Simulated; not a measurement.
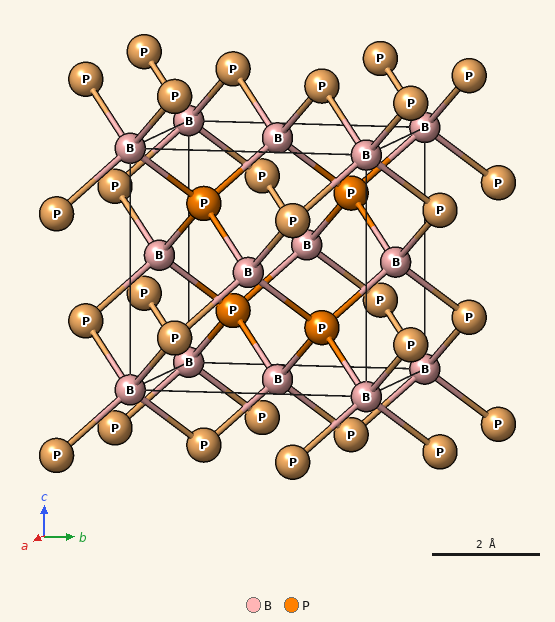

Fig. 1: The starting structure (ball-and-stick view of the cell 4 times as large as that of the calculation, set on its symmetry axes, seen slightly off an axis; neighbours outside the cell are drawn fainter).

**BP: geometry relaxation**

The run: geometry relaxation of BP (2 atoms in the cell). Method and program: DFT PBE, scalar-relativistic, plane waves, PAW, no spin polarisation.

The structure derives from an entry of the Crystallography Open Database. It belongs to a series of runs on one base structure; here: relaxed at 1 GPa.

## What the program printed
```
Engine: dft, x86_64-unknown-linux-gnu
Pseudopotentials: kind: paw
Pseudopotential: B, paw, valence charge 3, recommended cutoff 420 eV (normal), B.paw
Pseudopotential: P, paw, valence charge 5, recommended cutoff 420 eV (normal), P.paw
Functional definition: PBE
  parameter kappa = 0.804
  parameter beta = 0.06672455060314922
  exchange = pbe_x(kappa = kappa, mu = beta*pi^2/3)
  correlation = pbe_c(beta = beta)
Crystal: 2 atoms, lattice volume = 23.524 Å³
Basis set: ecut = 420 eV, 459 PW (Γ), exchange–correlation on 48×48×48 points (8 copies of the dense FFT grid, shifted against one another)
Bands: 8, of which v1, the nominal top of the filled ones, is band 4 counted from 1 (3 counted from 0)
Symmetry: 24 space group operations
Space group: F-43m (ITA 216), of the structure as read, at distance tolerance 2.9e-5 Å
k-points: 47 of 1000 (time reversal used)
Non-local potential: B, projectors of the file, l = 0: 2, l = 1: 2, l = 2: 1
Non-local potential: P, projectors of the file, l = 0: 2, l = 1: 2, l = 2: 2
PAW form: soft (Blöchl's): semilocal exchange-correlation on the pseudo side does not see the compensation charge
PAW one-centre angular grid: B, 110 points (default); XC on 64 Gauss nodes
PAW one-centre angular grid: P, 110 points (default); XC on 64 Gauss nodes
Initial density: superposition of atomic densities (neutral atoms: chi_scale 0, normalization atom), corrected by the library's trained network
Initial wavefunctions: pseudopotential atomic-orbital guess
Functional: x = pbe(κ = 0.804, μ = 0.2195149727645171), c = pbe(β = 0.06672455060314922)
SCF iter   1: F=—  HF=-912.446938 eV  |F-HF|=—  |Δ(HF+E_count)|=         —  Δρ=1.57e-3  dr2=5.32e-4  ethr=1.77e-3  ⟨swp⟩=5.0  Hψ=2748  notcnv=0  defer=86
preconditioner: auto → none  [insulator: Δε(μ)=1.249 eV  Ē_g=12.748 eV  n_scr=0 (ndim 8)  ℏωp=21.7 eV  f_vac=0.000  ε∞_Penn≈3.9]
SCF iter   2: F=—  HF=-912.447023 eV  |F-HF|=—  |Δ(HF+E_count)|=   8.58e-5  Δρ=8.90e-4  dr2=1.87e-4  ethr=6.65e-6  ⟨swp⟩=2.3  Hψ=1043  notcnv=0  defer=89
SCF iter   3: F=—  HF=-912.446985 eV  |F-HF|=—  |Δ(HF+E_count)|=   3.80e-5  Δρ=4.14e-4  dr2=1.97e-5  ethr=2.33e-6  ⟨swp⟩=2.0  Hψ=531  notcnv=0  defer=88
SCF iter   4: F=—  HF=-912.447008 eV  |F-HF|=—  |Δ(HF+E_count)|=   2.23e-5  Δρ=1.44e-4  dr2=6.20e-6  ethr=2.46e-7  ⟨swp⟩=2.0  Hψ=567  notcnv=0  defer=85
SCF iter   5: F=—  HF=-912.447006 eV  |F-HF|=—  |Δ(HF+E_count)|=   1.60e-6  Δρ=4.35e-5  dr2=5.72e-7  ethr=7.75e-8  ⟨swp⟩=2.0  Hψ=520  notcnv=0  defer=83
SCF iter   6: F=-912.447006 eV  HF=-912.447006 eV  |F-HF|=3.50e-8  |Δ(HF+E_count)|=   1.50e-7  Δρ=1.26e-5  dr2=4.81e-8  ethr=1.25e-9  ⟨swp⟩=11.2  Hψ=3244  notcnv=0
SCF 1 converged in 6 iterations: F = -912.447006 eV  dr2 = 4.81e-8
  greatest PAW one-centre occupation: 0.774 electrons in one spin orbital (limit 2), on the P atom at site 1 (counted from 0), in its partial waves of l = 0
relax step   1: F+E_penalty+E_count = -912.44700599 eV  Δ(F+E_penalty+E_count) = +0.000e0 eV  max|allowed force component| = 3.331e-16 eV/Å  Δτ_max = 0.0000 Å  P = +0.007 GPa  Ω = 23.524 Å³  (6 SCF iters, dr2 threshold 1.00e-7 eV, accepted)
Crystal: 2 atoms, lattice volume = 23.444 Å³
Initial density: handed on by an earlier stage of this run
Initial wavefunctions: those handed on with the density
iter 1 solved again at ethr=1.29e-6 eV; its pass at ethr=3.10e-3 eV (dr2=1.03e-4 eV) is discarded
SCF iter   1: F=—  HF=-912.446963 eV  |F-HF|=—  |Δ(HF+E_count)|=         —  Δρ=5.78e-4  dr2=1.04e-4  ethr=1.29e-6  ⟨swp⟩=1.9  Hψ=2679  notcnv=0  defer=46
preconditioner: auto → none  [insulator: Δε(μ)=1.252 eV  Ē_g=12.774 eV  n_scr=0 (ndim 8)  ℏωp=21.7 eV  f_vac=0.000  ε∞_Penn≈3.9]
SCF iter   2: F=—  HF=-912.446931 eV  |F-HF|=—  |Δ(HF+E_count)|=   3.19e-5  Δρ=1.39e-4  dr2=5.38e-6  ethr=1.29e-6  ⟨swp⟩=2.2  Hψ=546  notcnv=0  defer=67
SCF iter   3: F=—  HF=-912.446930 eV  |F-HF|=—  |Δ(HF+E_count)|=   1.31e-6  Δρ=4.98e-5  dr2=6.48e-7  ethr=6.73e-8  ⟨swp⟩=2.0  Hψ=564  notcnv=0  defer=66
SCF iter   4: F=-912.446930 eV  HF=-912.446930 eV  |F-HF|=9.69e-9  |Δ(HF+E_count)|=   2.03e-8  Δρ=8.74e-6  dr2=1.00e-8  ethr=2.50e-9  ⟨swp⟩=11.8  Hψ=3414  notcnv=0
SCF 2 converged in 4 iterations: F = -912.446930 eV  dr2 = 1.00e-8
relax step   2: F+E_penalty+E_count = -912.44692995 eV  Δ(F+E_penalty+E_count) = +7.603e-5 eV  max|allowed force component| = 1.619e-16 eV/Å  Δτ_max = 0.0000 Å  P = +0.563 GPa  Ω = 23.444 Å³  energy of the carried Pulay correction = +6.466e-5 eV  (4 SCF iters, dr2 threshold 2.00e-7 eV, accepted)
Crystal: 2 atoms, lattice volume = 23.382 Å³
iter 1 solved again at ethr=8.27e-7 eV; its pass at ethr=3.10e-3 eV (dr2=6.61e-5 eV) is discarded
SCF iter   1: F=—  HF=-912.446697 eV  |F-HF|=—  |Δ(HF+E_count)|=         —  Δρ=4.64e-4  dr2=6.71e-5  ethr=8.27e-7  ⟨swp⟩=1.7  Hψ=2668  notcnv=0  defer=33
preconditioner: auto → none  [insulator: Δε(μ)=1.247 eV  Ē_g=12.794 eV  n_scr=0 (ndim 8)  ℏωp=21.7 eV  f_vac=0.000  ε∞_Penn≈3.9]
SCF iter   2: F=—  HF=-912.446677 eV  |F-HF|=—  |Δ(HF+E_count)|=   2.01e-5  Δρ=1.12e-4  dr2=3.44e-6  ethr=8.27e-7  ⟨swp⟩=2.3  Hψ=552  notcnv=0  defer=50
SCF iter   3: F=—  HF=-912.446676 eV  |F-HF|=—  |Δ(HF+E_count)|=   7.57e-7  Δρ=4.08e-5  dr2=4.25e-7  ethr=2.50e-9  ⟨swp⟩=12.2  Hψ=3580  notcnv=0
SCF iter   4: F=-912.446676 eV  HF=-912.446676 eV  |F-HF|=7.18e-9  |Δ(HF+E_count)|=   8.05e-9  Δρ=7.24e-6  dr2=6.96e-9  ethr=2.50e-9  ⟨swp⟩=9.1  Hψ=2544  notcnv=0
SCF 3 converged in 4 iterations: F = -912.446676 eV  dr2 = 6.96e-9
relax step   3: F+E_penalty+E_count = -912.44667623 eV  Δ(F+E_penalty+E_count) = +2.537e-4 eV  max|allowed force component| = 6.476e-17 eV/Å  Δτ_max = 0.0000 Å  P = +1.004 GPa  Ω = 23.382 Å³  energy of the carried Pulay correction = +1.154e-4 eV  (4 SCF iters, dr2 threshold 2.00e-7 eV, accepted)
Initial wavefunctions: pseudopotential atomic-orbital guess (no wavefunctions were taken with the density)
iter 1 solved again at ethr=1.41e-6 eV; its pass at ethr=3.10e-3 eV (dr2=1.13e-4 eV) is discarded
SCF iter   1: F=—  HF=-912.446569 eV  |F-HF|=—  |Δ(HF+E_count)|=         —  Δρ=1.44e-5  dr2=1.21e-8  ethr=1.41e-6  ⟨swp⟩=2.3  Hψ=3764  notcnv=0  defer=92
eigensolver tolerance schedule: the retry pair's looser diagonalisation over-reported the residual by 9295.61 of it (diagonalisation noise at an unbounded share of the residual, at the tolerance the schedule requests for it); recorded, not acted on — ethr = c·dr2/N_el stays at c = 1.0e-1
preconditioner: auto → none  [insulator: Δε(μ)=1.244 eV  Ē_g=12.793 eV  n_scr=0 (ndim 8)  ℏωp=21.7 eV  f_vac=0.000  ε∞_Penn≈3.9]
SCF iter   2: F=—  HF=-912.446570 eV  |F-HF|=—  |Δ(HF+E_count)|=   5.27e-7  Δρ=7.56e-6  dr2=3.96e-9  ethr=1.52e-10  ⟨swp⟩=3.3  Hψ=696  notcnv=0  defer=82
SCF iter   3: F=—  HF=-912.446570 eV  |F-HF|=—  |Δ(HF+E_count)|=   8.39e-9  Δρ=2.40e-6  dr2=6.94e-10  ethr=4.95e-11  ⟨swp⟩=2.6  Hψ=575  notcnv=0  defer=82
SCF iter   4: F=—  HF=-912.446570 eV  |F-HF|=—  |Δ(HF+E_count)|=  8.01e-10  Δρ=4.14e-7  dr2=5.07e-11  ethr=8.67e-12  ⟨swp⟩=2.7  Hψ=575  notcnv=0  defer=82
SCF iter   5: F=-912.446570 eV  HF=-912.446570 eV  |F-HF|=5.68e-13  |Δ(HF+E_count)|=  1.05e-11  Δρ=8.15e-8  dr2=1.66e-12  ethr=1.00e-12  ⟨swp⟩=8.7  Hψ=2712  notcnv=0
SCF 4 converged in 5 iterations: F = -912.446570 eV  dr2 = 1.66e-12
relax step   4: F+E_penalty+E_count = -912.44656977 eV  Δ(F+E_penalty+E_count) = +1.065e-4 eV  max|allowed force component| = 1.006e-16 eV/Å  Δτ_max = 0.0000 Å  P = +0.998 GPa  Ω = 23.382 Å³  stress off target by 1.76e-3 GPa  SCF on the basis re-selected at this cell (its energy is not comparable with the rows above)  (5 SCF iters)
```

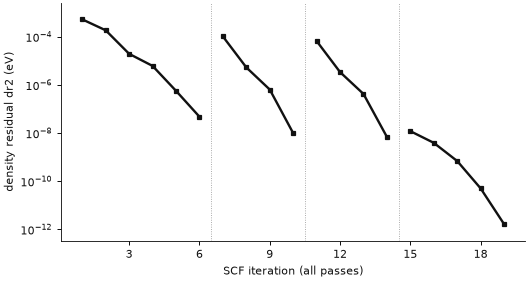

Fig. 2: Convergence of the self-consistent field: density residual dr2 against the SCF iteration. The dotted lines part the SCF passes of the relaxation: geometry steps, rejected trials and re-solves on a re-selected basis. The passes take 6, 4, 4 and 5 iterations.

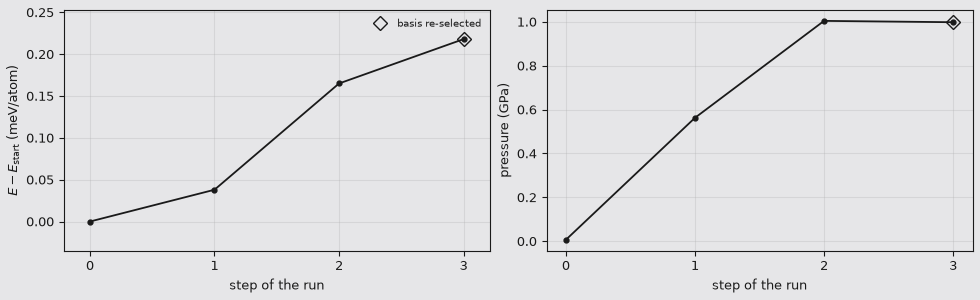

Fig. 3: Progress of the relaxation, step by step (the first geometry is step 0 here and step 1 in the log). Over 2 geometry steps the energy rises by 0.2 meV per atom. With the target pressure of 1 GPa, the enthalpy E + pV changes by −0.3 meV per atom. All forces vanish by symmetry, so only the cell relaxes. Pressure: 0.01 GPa at the start and 1.00 GPa at the end. The atoms keep their places relative to the cell (all moves are under 0.005 Å). Cell: a = b = c 4.548 → 4.539 Å (−0.2 %). Volume −0.6 %. The space group stays F-43m (No. 216). A last SCF at the same geometry on a re-selected plane-wave basis shifts the energy by +0.1 meV per atom.

```
basis re-selected at this cell: Δ(F+E_penalty+E_count) = +1.065e-4 eV, ΔP = -0.006 GPa vs the last step (what re-selecting the basis moved, of the pressure what is left beyond the Pulay correction that the steps carried, after the strain that the cell walked since its last selection, with what the two solves' SCF thresholds leave and, on support functions, any second-order correction that the steps lacked; it is no measure of the basis error at this ecutwfc). This SCF's stress stands 1.76e-3 GPa from its target on what of the cell is left free (relax.cell.stress_tol is 2.00e-2 GPa) and its largest allowed force component is 1.01e-16 eV/Å (relax.f_tol is 1.00e-3 eV/Å): within both
SCF converged after 5 iterations
Free energy (F): -912.446570 eV
Harris-Foulkes:  -912.446570 eV  (|F-HF|=5.68e-13)
Internal energy: -912.446570 eV  (E = F + TS)
E sigma→0 (E₀):  -912.446570 eV
Fermi energy:    9.253414 eV
--- Per-component energies (eV) ---
  E_band       = 22.118857
  E_kinetic    = 121.656813
  E_local      = -67.964346  (includes V_loc(G=0)·N_el)
  E_nonlocal   = 45.020762
  E_hartree    = 17.062623
  E_xc         = -94.845789
  E_vxc        = -100.513946  (∫ρ·V_xc dr)
  E_paw        = -647.961137  (= ΣΔE_a)
  E_vpaw       = -10.205670  (= ΣTr[D̂ρ^β])
  E_aug_tail   = 0.000001  (compensation charges beyond the density's cutoff)
  E_ewald      = -285.415497
  E_smearing   = -0.000000  (= −TS)
  E_closure    = 0.000000  (closes the sum)
  Σ components = -912.446570   (vs F -912.446570, Δ=0.00e0)
--- Forces (eV/Å), atoms counted from 1 ---
  atom   1  B      0.00000000     0.00000000     0.00000000
  atom   2  P      0.00000000     0.00000000     0.00000000
  max |Σ_I F_I| component: 3.35e-16 eV/Å
--- Stress (GPa, compression-positive) ---
        0.998240       0.000000       0.000000
        0.000000       0.998240       0.000000
        0.000000       0.000000       0.998240
  P = ⅓ Tr σ = 0.9982 GPa (9.982 kbar)
--- Band table (eV; the first three rows and the last of 47) ---
  k-point 0: bands = ["-6.1962", "9.2534", "9.2534", "9.2534", "12.6562", "12.6562", "12.6562", "16.6128"]
  k-point 1: bands = ["-6.0163", "7.9540", "8.9595", "8.9595", "13.0626", "13.0626", "13.0886", "17.1352"]
  k-point 2: bands = ["-5.4833", "5.6146", "8.4014", "8.4014", "13.2817", "13.7792", "13.7792", "18.3101"]
  k-point 46: bands = ["-1.1025", "1.1320", "3.7316", "3.9012", "13.8558", "14.6592", "17.4740", "17.9193"]
--- Relaxed structure (3 steps of the walk, 3 accepted, 1 SCFs on fresh bases) ---
  F+E_penalty+E_count = -912.44656977 eV   max|allowed force component| = 1.006e-16 eV/Å   (the final SCF, on the basis selected at the relaxed cell)
  cell:  # Å, volume = 23.3819 Å³
    - [4.776911280839616e-34, 2.2696043524163696, 2.2696043524163696]
    - [2.2696043524163696, 4.178205066974383e-33, 2.2696043524163696]
    - [2.2696043524163696, 2.2696043524163696, 3.891590390124006e-33]
  atoms:
    - { symbol: B, position: [7.299790529518271e-34, -6.3294256252922774e-34, -6.6558210930773845e-34] }
    - { symbol: P, position: [0.75, 0.75, 0.75] }
```

## Trajectory as extended XYZ (Å, eV, eV/Å), 4 frames, from step=1 to step=4
```
2
Lattice="0.0000 2.2742 2.2742 2.2742 0.0000 2.2742 2.2742 2.2742 0.0000" Properties=species:S:1:pos:R:3:forces:R:3 step=1 energy=-912.44701 pressure_GPa=0.01
B     0.0000    0.0000    0.0000    0.0000   0.0000   0.0000
P     3.4113    3.4113    3.4113    0.0000   0.0000   0.0000
2
Lattice="0.0000 2.2716 2.2716 2.2716 0.0000 2.2716 2.2716 2.2716 0.0000" Properties=species:S:1:pos:R:3:forces:R:3 step=2 energy=-912.44693 pressure_GPa=0.56
B     0.0000    0.0000    0.0000    0.0000   0.0000   0.0000
P     3.4074    3.4074    3.4074    0.0000   0.0000   0.0000
2
Lattice="0.0000 2.2696 2.2696 2.2696 0.0000 2.2696 2.2696 2.2696 0.0000" Properties=species:S:1:pos:R:3:forces:R:3 step=3 energy=-912.44668 pressure_GPa=1.00
B     0.0000    0.0000    0.0000    0.0000   0.0000   0.0000
P     3.4044    3.4044    3.4044    0.0000   0.0000   0.0000
2
Lattice="0.0000 2.2696 2.2696 2.2696 0.0000 2.2696 2.2696 2.2696 0.0000" Properties=species:S:1:pos:R:3:forces:R:3 step=4 energy=-912.44657 pressure_GPa=1.00
B     0.0000    0.0000    0.0000    0.0000   0.0000   0.0000
P     3.4044    3.4044    3.4044    0.0000   0.0000   0.0000
```

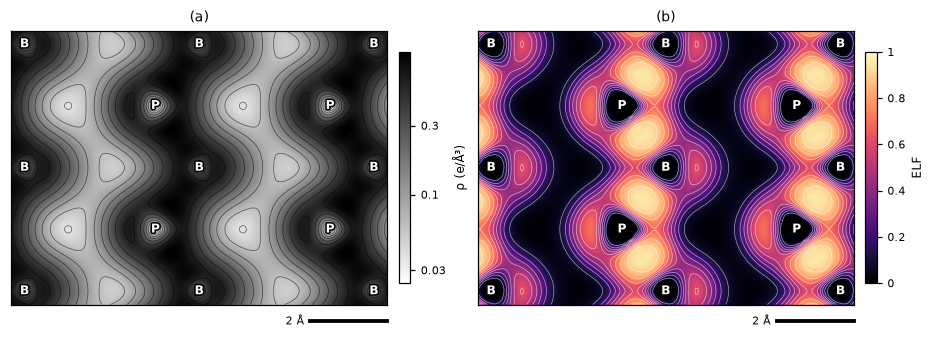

Fig. 4: (a) valence charge density (pseudo); (b) ELF on the (011) plane of the conventional cell. Away from the nuclei the density in this plane falls to 0.04 e/Å³ at its lowest. In a PAW calculation such maps are meaningful between the atoms, not at the nuclei.

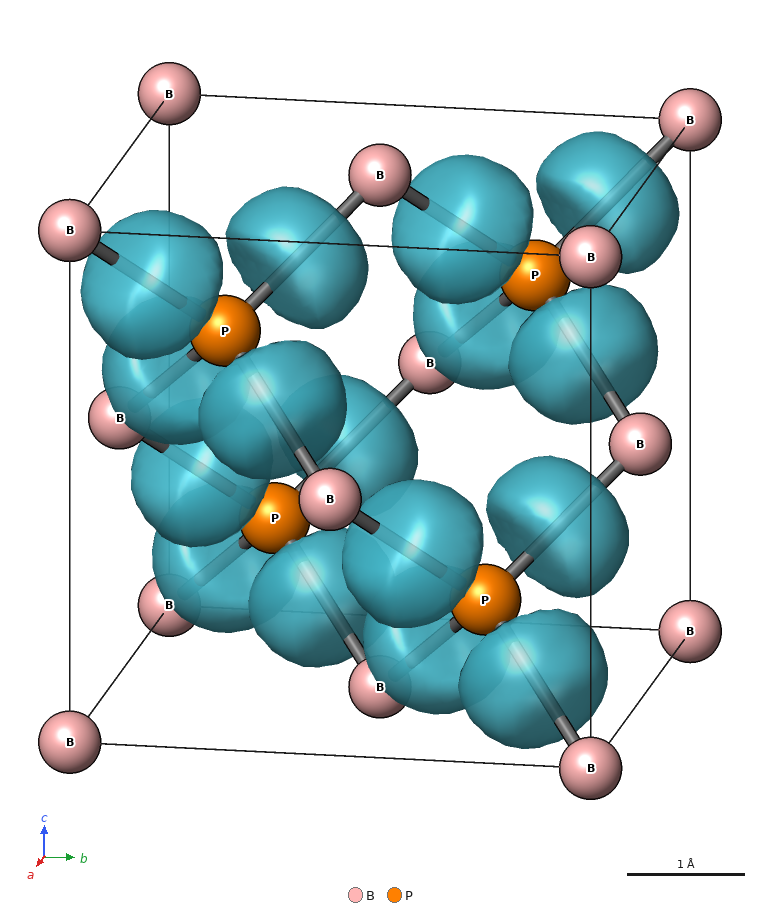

Fig. 5: Isosurface of the electron localisation function at 0.75 (cyan), seen slightly off an axis. Only the valence region is drawn (cores and ρ < 0.01 e/Å³ removed). Sticks mark near contacts. The outline is the cell set on symmetry axes.

The run was set up as follows.

## The input
```yaml
crystal:
  lattice:
    - [0.0, 2.2741905837, 2.2741905837]
    - [2.2741905837, 0.0, 2.2741905837]
    - [2.2741905837, 2.2741905837, 0.0]
  atoms:
    - { symbol: B, position: [0.0, 0.0, 0.0] }
    - { symbol: P, position: [0.75, 0.75, 0.75] }
basis:
  ecutwfc: 420
kpoints:
  mp_grid: { grid: [10, 10, 10] }
hamiltonian:
  xc: pbe
scf:
  occupations: { method: fixed }
output:
  forces: true
  stress: true
  eigenvalues: true
  write_density: true
  write_potential: true
  elf: true
  volumetric_format: npy
relax:
  adjacent_minimum: "off"
  f_tol: 0.001
  max_steps: 60
  cell: { stress_tol: 0.02, p_target: 1.0 }
```

Launched with:
```bash
dft run input.yaml --threads 1 --pin off --max-ram 3072MiB --backend cpu --events-out ev --progress --plain --runs-dir out
```

## Results in brief

```csv
quantity,value
outcome,converged
space group (tolerance 0.01 Å),F-43m (216)
electrons treated,8
free energy,−912.4466 eV
Fermi energy,9.253 eV
gap on the k-point mesh,1.24 eV
pressure,1.00 GPa
final volume,23.38 Å³
largest force (length of the vector) at the end,under 0.001 eV/Å
final cell,"a = 3.210 Å, b = 3.210 Å, c = 3.210 Å, α = 60.00°, β = 60.00°, γ = 60.00°"
hardware,"1 thread of AMD EPYC (Zen 5), 64 GiB of memory available, shared host"
wall time,2.3 s
peak memory,0.33 GiB
```
